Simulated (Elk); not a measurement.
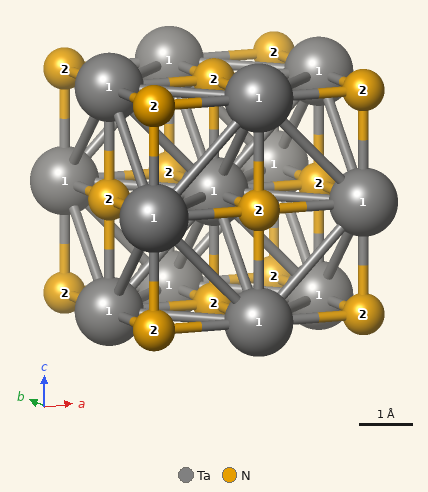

**Figure 1.** The structure (ball-and-stick view of the cell 4 times as large as that of the calculation, set on its symmetry axes, seen slightly off an axis; atoms are numbered from 1 in the order of the input).

## TaN: field-gradient calculation (part 1 of 2)

System: TaN (Fm-3m, 2 atoms in the cell).
Method: DFT, PBE, all-electron APW+lo, Dirac cores, scalar-relativistic bands, no spin polarisation (Elk 11.2.3 (patched build)).

The structure derives from an entry of the Crystallography Open Database. The run did not end well. It belongs to a series of runs on one base structure; here: linear mixing, beta0 = 0.8.

### Standard output
```
┌─────────────────────────────────┐
│ Elk code version 11.2.3 started │
└─────────────────────────────────┘

┌──────────────────┐
│ Current task : 0 │
└──────────────────┘

Info(findsymcrys): atomic basis shift (lattice) :
  0.5000000000      0.5000000000      0.5000000000
See GEOMETRY.OUT for new atomic positions

Warning(linengy): could not find 1 linearisation energies in s.c. loop 2

Warning(linengy): could not find 1 linearisation energies in s.c. loop 4

Warning(linengy): could not find 1 linearisation energies in s.c. loop 5

Warning(linengy): could not find 3 linearisation energies in s.c. loop 6

Warning(linengy): could not find 2 linearisation energies in s.c. loop 7

Warning(linengy): could not find 3 linearisation energies in s.c. loop 8

Warning(linengy): could not find 3 linearisation energies in s.c. loop 9

Warning(linengy): could not find 3 linearisation energies in s.c. loop 10

Warning(linengy): could not find 3 linearisation energies in s.c. loop 11

Warning(linengy): could not find 3 linearisation energies in s.c. loop 12

Warning(linengy): could not find 3 linearisation energies in s.c. loop 13

Warning(linengy): could not find 3 linearisation energies in s.c. loop 14

Warning(linengy): could not find 3 linearisation energies in s.c. loop 15

Warning(linengy): could not find 3 linearisation energies in s.c. loop 16

Warning(linengy): could not find 2 linearisation energies in s.c. loop 17

Warning(linengy): could not find 3 linearisation energies in s.c. loop 18

Warning(linengy): could not find 2 linearisation energies in s.c. loop 19

Warning(linengy): could not find 3 linearisation energies in s.c. loop 20

Warning(linengy): could not find 3 linearisation energies in s.c. loop 21

Warning(linengy): could not find 3 linearisation energies in s.c. loop 22

Warning(linengy): could not find 3 linearisation energies in s.c. loop 23

Warning(linengy): could not find 3 linearisation energies in s.c. loop 24

Warning(linengy): could not find 3 linearisation energies in s.c. loop 25

Warning(linengy): could not find 3 linearisation energies in s.c. loop 26

Warning(linengy): could not find 3 linearisation energies in s.c. loop 27

Warning(linengy): could not find 3 linearisation energies in s.c. loop 28

Warning(linengy): could not find 2 linearisation energies in s.c. loop 29

Warning(linengy): could not find 3 linearisation energies in s.c. loop 30

Warning(linengy): could not find 2 linearisation energies in s.c. loop 31

Warning(linengy): could not find 3 linearisation energies in s.c. loop 32

Warning(linengy): could not find 2 linearisation energies in s.c. loop 33

Warning(linengy): could not find 3 linearisation energies in s.c. loop 34

Warning(linengy): could not find 3 linearisation energies in s.c. loop 35

Warning(linengy): could not find 3 linearisation energies in s.c. loop 36

Warning(linengy): could not find 3 linearisation energies in s.c. loop 37

Warning(linengy): could not find 3 linearisation energies in s.c. loop 38

Warning(linengy): could not find 3 linearisation energies in s.c. loop 39

Warning(linengy): could not find 3 linearisation energies in s.c. loop 40

Warning(linengy): could not find 2 linearisation energies in s.c. loop 41

Warning(linengy): could not find 3 linearisation energies in s.c. loop 42

Warning(linengy): could not find 2 linearisation energies in s.c. loop 43

Warning(linengy): could not find 3 linearisation energies in s.c. loop 44

Warning(linengy): could not find 2 linearisation energies in s.c. loop 45

Warning(linengy): could not find 3 linearisation energies in s.c. loop 46

Warning(linengy): could not find 3 linearisation energies in s.c. loop 47

Warning(linengy): could not find 3 linearisation energies in s.c. loop 48

Warning(linengy): could not find 3 linearisation energies in s.c. loop 49

Warning(linengy): could not find 3 linearisation energies in s.c. loop 50

Warning(linengy): could not find 3 linearisation energies in s.c. loop 51

Warning(linengy): could not find 3 linearisation energies in s.c. loop 52

Warning(linengy): could not find 2 linearisation energies in s.c. loop 53

Warning(linengy): could not find 3 linearisation energies in s.c. loop 54

Warning(linengy): could not find 2 linearisation energies in s.c. loop 55

Warning(linengy): could not find 3 linearisation energies in s.c. loop 56

Warning(linengy): could not find 2 linearisation energies in s.c. loop 57

Warning(linengy): could not find 3 linearisation energies in s.c. loop 58

Warning(linengy): could not find 3 linearisation energies in s.c. loop 59

Warning(gndstate): failed to reach self-consistency after 60 loops

Warning(linengy): could not find 3 linearisation energies in s.c. loop 60

Warning(wrtlin): forces by the species files' one radial function for each l
 from d on can be 45 meV/Angstrom off; nxlo 2 with lorbcnd mends it

Warning(wrtlin): the occupied levels lie far from the species files' linearisation
 energy, as in boxes, molecules and slabs, so that totals stand high :    1.001808223
 autolinengy with lorbcnd and nxlo 2 mends most of it

Warning(gndstate): more electrons lie deep than the shells out of the core hold :   16.0000       8.00000
 a core state is in the basis a second time and filled: fewer local orbitals, or windows (occwin)

Warning(gndstate): forces or DFT+U at lmaxo under 8 : 7
 silicon's forces are 2 per cent off at 6: type lmaxo 8 and lmaxapw 10

Warning(gndstate): forces can be off the total's slope: 2 to 8 per cent in diamond at rgkmax 7
 and under, 4e-4 Ha/bohr in iron by PBE: check them with a larger rgkmax

┌────────────────────┐
│ Current task : 110 │
└────────────────────┘

Warning(linengy): could not find 3 linearisation energies in s.c. loop 1

Warning(rhonorm): total charge density incorrect for s.c. loop 1
 Calculated :    642.9516980
 Required   :    80.00000000

Info(mossbauer):
 Mossbauer parameters written to MOSSBAUER.OUT

┌────────────────────┐
│ Current task : 115 │
└────────────────────┘

Info(writeefg): electric field gradient written to EFG.OUT

┌──────────────────┐
│ Elk code stopped │
└──────────────────┘
```

### INFO.OUT (set-up, first and last loops)
```
┌─────────────────────────┐
│ Elk code version 11.2.3 │
└─────────────────────────┘

All units are atomic (Hartree, Bohr, etc.)

┌─────────────────────────────────────────────────┐
│ Ground-state run starting from atomic densities │
└─────────────────────────────────────────────────┘

Lattice vectors :
   0.000000000       4.117713226       4.117713226
   4.117713226       0.000000000       4.117713226
   4.117713226       4.117713226       0.000000000

Reciprocal lattice vectors :
 -0.7629459560      0.7629459560      0.7629459560
  0.7629459560     -0.7629459560      0.7629459560
  0.7629459560      0.7629459560     -0.7629459560

Unit cell volume      :    139.6362855
Brillouin zone volume :    1.776402262

Muffin-tin inner radius fraction :   0.1000000000E-01

Nuclei treated as point charges

Species : 1 (Ta)
 parameters loaded from : Ta.in
 name : tantalum
 nuclear charge    :   -73.00000000
 electronic charge :    73.00000000
 atomic mass :    329847.8435
 muffin-tin radius :    2.300000000
 number of radial points in muffin-tin :   1397
 inner part over the whole radius :   0.9858148422E-02
 number on inner part of muffin-tin    :   1013
 approximate nuclear radius :   0.1005189763E-03
 number of mesh points to nuclear radius :    563
 atomic positions (lattice), magnetic fields (Cartesian) :
  1 :   0.00000000  0.00000000  0.00000000    0.00000000  0.00000000  0.00000000

Species : 2 (N)
 parameters loaded from : N.in
 name : nitrogen
 nuclear charge    :   -7.000000000
 electronic charge :    7.000000000
 atomic mass :    25532.65216
 muffin-tin radius :    1.480000000
 number of radial points in muffin-tin :    597
 inner part over the whole radius :   0.9217977027E-02
 number on inner part of muffin-tin    :    413
 approximate nuclear radius :   0.4939692610E-04
 number of mesh points to nuclear radius :    192
 atomic positions (lattice), magnetic fields (Cartesian) :
  1 :   0.50000000  0.50000000  0.50000000    0.00000000  0.00000000  0.00000000

Total number of atoms per unit cell :    2
Total muffin-tin volume :    64.54419700
 ratio of muffin-tin to unit cell volume :   0.4622308361

Spin treatment :
 spin-unpolarised

Number of Bravais lattice symmetries :   48
Number of crystal symmetries         :   48
Crystal has inversion symmetry
Real symmetric eigensolver will be used

k-point grid :     11    11    11
k-point offset :    0.000000000       0.000000000       0.000000000
k-point set is reduced with full crystal symmetry group
Total number of k-points :       56

Muffin-tin radius times maximum |G+k| :    8.000000000
 using average radius
Maximum |G+k| for APW functions       :    4.232804233
Maximum (1/2)|G+k|²                   :    8.958315837
Maximum |G| for potential and density :    16.00000000
Constant for pseudocharge density :    9
 order of it for each species :   16  16
 order of it for pair densities of each species (exact exchange by exxq0 0: 17) :   16   7
Radial integration step length :    4

G-vector grid sizes :     30    30    30
Number of G-vectors :     9577

Maximum angular momentum used for
 APW functions            :   10
 outer part of muffin-tin :    7
 inner part of muffin-tin :    3

Total nuclear charge    :   -80.00000000
Total core charge       :    48.00000000
Total valence charge    :    32.00000000
Total excess charge     :    0.000000000
Total electronic charge :    80.00000000

Effective Wigner radius, rₛ :   0.7469185242

Number of empty states         :     16
Total number of valence states :     33
Total number of core states    :     48

Third-order local-orbitals added for an l without core states : T
Total number of local-orbitals :     42

Exchange-correlation functional :     20     0     0
 Perdew-Burke-Ernzerhof, Phys. Rev. Lett. 77, 3865 (1996)
 gradient requirement :    1
 generalised gradient approximation (GGA)

Smearing type :    3
 Fermi-Dirac
Smearing width :   0.5000000000E-03
Effective electronic temperature (K) :    157.8875124

Mixing type :    0
 Linear mixing

Kohn-Sham potential initialised from atomic data

┌──────────────────────────────┐
│ Self-consistent loop started │
└──────────────────────────────┘

┌─────────────────┐
│ Loop number : 1 │
└─────────────────┘

Energies :
 Fermi                       :     0.46673742643509
 sum of occupied eigenvalues :     -9579.8803163821
 electron kinetic            :      17596.092338534
 core electron kinetic       :      17002.971006063
 Coulomb                     :     -32948.416130590
 Coulomb potential           :     -26752.846821356
 nuclear-nuclear             :     -1564.6484990439
 electron-nuclear            :     -36044.048461712
 Hartree                     :      4660.2808301663
 Madelung                    :     -19571.992719912
 xc potential                :     -423.12583356084
 exchange                    :     -319.81602336658
 correlation                 :     -4.6791860745802
 electron entropic           :    -0.10385143589817E-04
 total energy                :     -15676.819011882

Density of states at Fermi energy :    13.67637460
 (states/Hartree/unit cell)

Estimated indirect band gap :   0.4213499838E-02
 from k-point 56 to k-point 40
Estimated direct band gap   :   0.2010310527E-01
 at k-point 50

Charges :
 core                        :    48.00000000
 valence                     :    32.00000000
 interstitial                :    3.958411092
 muffin-tins (core leakage)
  species : 1 (Ta)
   atom 1                    :    69.81988342     (  0.9196085784E-05)
  species : 2 (N)
   atom 1                    :    6.221705487     (  0.5033247990E-05)
 total in muffin-tins        :    76.04158891
 total calculated charge     :    79.99880526
 total charge                :    80.00000000
 error                       :   0.1194737386E-02

┌─────────────────┐
│ Loop number : 2 │
└─────────────────┘

Energies :
 Fermi                       :     0.60367036014585
 sum of occupied eigenvalues :     -9584.4278235769
 electron kinetic            :      17570.827289820
 core electron kinetic       :      16969.232097091
 Coulomb                     :     -32967.426443301
 Coulomb potential           :     -26719.639132120
 nuclear-nuclear             :     -1564.6484990439
 electron-nuclear            :     -36115.463733235
 Hartree                     :      4712.6857889775
 Madelung                    :     -19607.606877242
 xc potential                :     -435.61598127768
 exchange                    :     -320.38341383523
 correlation                 :     -4.7278025768071
 electron entropic           :    -0.51540784327212E-04
 total energy                :     -15721.710421434

Density of states at Fermi energy :    63.90730249
 (states/Hartree/unit cell)

Estimated indirect band gap :   0.1021570613E-02
 from k-point 54 to k-point 13
Estimated direct band gap   :   0.2680245027E-01
 at k-point 54
```

Timing: the Elk run behind this (2 atoms in its input) lasted 2.5 min of wall time on one thread (processor not recorded).
